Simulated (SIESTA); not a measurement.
## A series of single points on HfO2

System: HfO2 (6 atoms in the cell).
Method: Kohn-Sham DFT of a periodic cell, LDA, PseudoDojo 0.4 standard, converted to PSML, no spin polarisation (SIESTA 5.4.2).

The 7 runs differ only in the geometry, by an even scaling of the cell at fixed fractional positions. The structure derives from a Materials Project entry.

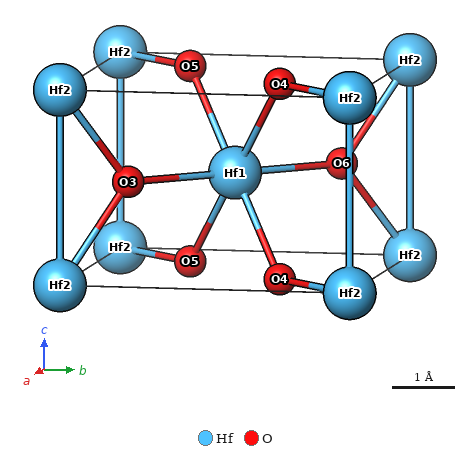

Figure 1. The structure of run 4 (ball-and-stick view of the cell of the calculation, seen slightly off an axis; atoms are numbered from 1 in the order of the input). An atom can appear more than once, as a periodic image.

### Input of run 4
```
SystemName                      HfO2
SystemLabel                     HfO2
NumberOfSpecies                 2
NumberOfAtoms                   6
%block ChemicalSpeciesLabel
  1  72 Hf
  2   8 O
%endblock ChemicalSpeciesLabel

LatticeConstant                 1.0 Ang
%block LatticeVectors
     4.8135329900     0.0000000000     0.0000000000
     0.0000000000     4.8135329900     0.0000000000
     0.0000000000     0.0000000000     3.2054154100
%endblock LatticeVectors
AtomicCoordinatesFormat         Fractional
%block AtomicCoordinatesAndAtomicSpecies
     0.5000000000     0.5000000000     0.5000000000  1  Hf
     0.0000000000     0.0000000000     0.0000000000  1  Hf
     0.8050448800     0.1949551200     0.5000000000  2  O
     0.6949551200     0.6949551200     0.0000000000  2  O
     0.3050448800     0.3050448800     0.0000000000  2  O
     0.1949551200     0.8050448800     0.5000000000  2  O
%endblock AtomicCoordinatesAndAtomicSpecies

%block kgrid.MonkhorstPack
    4   0   0  0.0
    0   4   0  0.0
    0   0   6  0.0
%endblock kgrid.MonkhorstPack
XC.Functional                   LDA
XC.Authors                      PW92
PAO.BasisSize                   DZP
PAO.EnergyShift                 0.003 Ry
Mesh.Cutoff                     800 Ry
OccupationFunction              FD
ElectronicTemperature           0.05 eV
MaxSCFIterations                120
SCF.MustConverge                false
SCF.Mixer.Method                Pulay
SCF.Mixer.Weight                0.25
SCF.Mixer.History               8
SCF.DM.Tolerance                5.0e-05
SCF.H.Tolerance                 1.0e-03 eV
WriteForces                     true
Charge.Mulliken                 end
%block PAO.Basis
  Hf 5
  n=5 0 2
    3.241 0.000
  n=6 0 2
    8.098 0.000
  n=5 1 2
    3.929 0.000
  n=6 1 1
    8.098
  n=5 2 2
    7.811 0.000
%endblock PAO.Basis
```

Command:
```bash
siesta < HfO2.fdf > HfO2.out 2>&1
```

Lattice vectors (Å) and fractional positions of run 4:
```
   4.813533    0.000000    0.000000
   0.000000    4.813533    0.000000
   0.000000    0.000000    3.205415
Hf  0.500000  0.500000  0.500000
Hf  0.000000  0.000000  0.000000
O   0.805045  0.194955  0.500000
O   0.694955  0.694955  0.000000
O   0.305045  0.305045  0.000000
O   0.194955  0.805045  0.500000
```

Run 2 differs from it as follows:
```diff
-     4.8135329900     0.0000000000     0.0000000000
-     0.0000000000     4.8135329900     0.0000000000
-     0.0000000000     0.0000000000     3.2054154100
+     4.7484772721     0.0000000000     0.0000000000
+     0.0000000000     4.7484772721     0.0000000000
+     0.0000000000     0.0000000000     3.1620936750
```

### Results, with one run withheld

| run | volume per atom (Å³) | free energy per atom, from the lowest run given (meV) | pressure (GPa) | gap on the mesh (eV) |
| --- | --- | --- | --- | --- |
| 1 | 11.636 | 27.05 | 14.49 | 3.84 |
| 2 | 11.883 | ? | ? | ? |
| 3 | 12.131 | 0.74 | 2.97 | 3.69 |
| 4 | 12.378 | 0.00 | −1.92 | 3.61 |
| 5 | 12.626 | 6.42 | −6.31 | 3.54 |
| 6 | 12.873 | 19.30 | −10.26 | 3.47 |
| 7 | 13.121 | 37.98 | −13.84 | 3.41 |

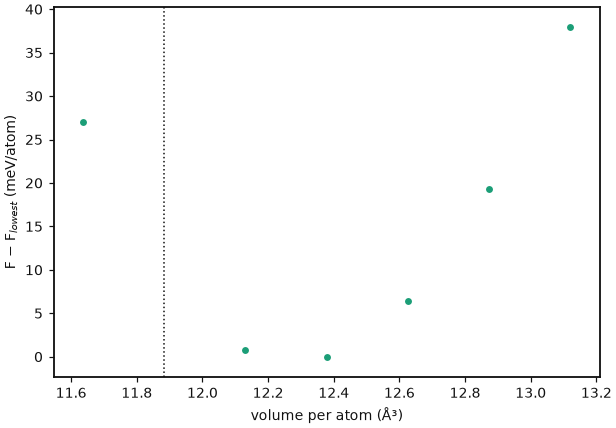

Figure 2. Free energy per atom of the runs given; the dotted line marks run 2.

Fit the runs given and predict run 2.

A cubic polynomial in V^(−2/3) (the Birch–Murnaghan form), fitted to the 6 runs given, misses them by at most 0.02 meV per atom. With x = V^(−2/3) − 0.18621 Å⁻², it reads F = 1.0591 − 1974.7 x + 5.8415e+05 x² + 4.8236e+05 x³ (meV per atom). At run 2 it gives 9.48 meV per atom, and the run itself gives 9.45. The slope of the fit gives a pressure −dF/dV of 8.43 GPa there, and the run prints 8.42 GPa. The fit has its minimum at 12.278 Å³ per atom, where V d²F/dV² gives 240 GPa. Cell shape and fractional positions are held, so this is the stiffness under even scaling; the relaxed bulk modulus wasn't computed. The gap on the mesh goes, without turning, from 3.84 eV in run 1 to 3.41 eV in run 7; run 2 has 3.76 eV. These are gaps of this functional on this mesh, which can miss the band edges; they aren't the measured gap.

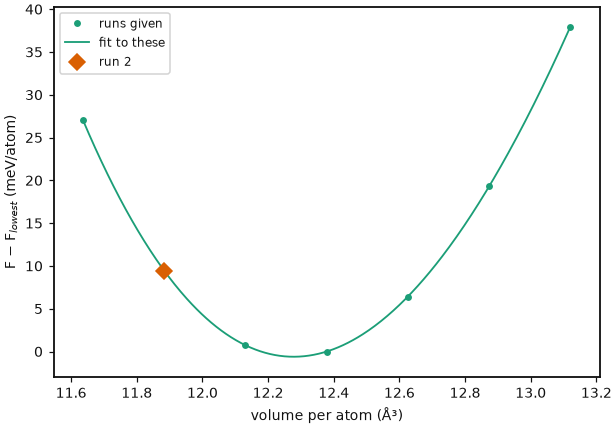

Figure 3. The fit and the withheld run.

### Some lines of the output (run 2)
```
[...]
outcell: Cell volume (Ang**3)        :     71.2990
stepf: Fermi-Dirac step function
siesta: Etot    =     -4864.840157
siesta: FreeEng =     -4864.840157
        iscf     Eharris(eV)        E_KS(eV)     FreeEng(eV)     dDmax    Ef(eV) dHmax(eV)
siesta: E_KS(eV) =            -4879.3955
siesta: E_KS - E_eggbox =     -4879.3955
siesta: Etot    =     -4879.395484
siesta: FreeEng =     -4879.395484
siesta:         Fermi =      -5.638527
siesta: Cell volume =         71.299003 Ang**3
    Orbital volume contribution        =           4.168045 eV
```

Notes: Points of doubt noted for this run: mulliken charges of long orbitals. Spin–orbit coupling is left out, which matters for Hf. With a small basis of atomic orbitals these values can differ much from converged plane-wave results.

Run times: 7 timed runs behind this (LDA single point; inputs of 6 atoms) took 1.8 to 2.1 min of wall time each (median 2 min), on one thread of Arm Neoverse V1. The hosts were shared, so the times are rough.
